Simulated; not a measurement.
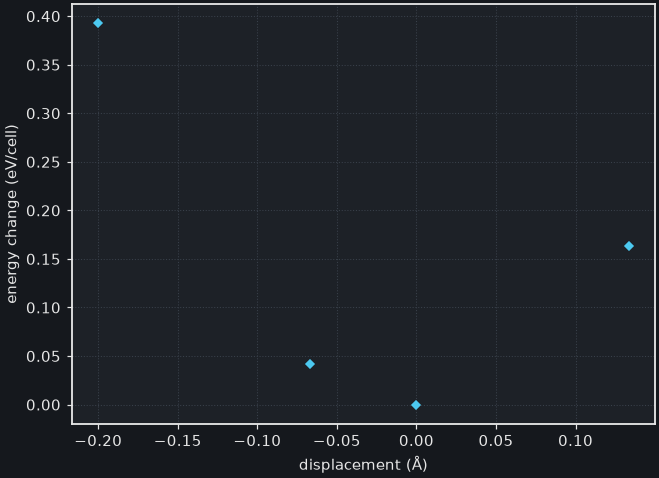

The figure shows the energy change against displacement.

Calculation: one atom of a crystal moved along a line, all else fixed, by plane-wave density functional theory with PAW datasets, free energies less that of the undisturbed cell, pressure positive in compression; scalar-relativistic. Level: r2SCAN, no spin polarisation.

Q: For which of these solids was it computed?
A. Hf₃N₄, R-3m (No. 166), 12.0 Å³/atom, direction [0.0, 0.0, 1.0], moved atom 1
B. TiAl, Pm-3m (No. 221), 15.9 Å³/atom, direction [0.0, 0.0, 1.0], moved atom 5
C. AlGaN₂, P3m1 (No. 156), 10.9 Å³/atom, direction [0.0, 1.0, 0.0], moved atom 3

A: A, Hf₃N₄: energy change from 0.0000 eV/cell to 0.3927 eV/cell. The others give: AlGaN₂, energy change from 0.0000 eV/cell to 0.0842 eV/cell; TiAl, energy change from 0.0000 eV/cell to 0.6998 eV/cell.

For AlGaN₂, limits of the calculation: reference crystal is not relaxed.

Timing: 19 of the runs behind this (r2SCAN single point; inputs of 4 to 8 atoms) took 17 s to 1.9 min of wall time each (median 22 s), on 1 to 2 threads of various Arm Neoverse and Intel Xeon processors. The hosts were shared, so the times are rough. The program was a development build.
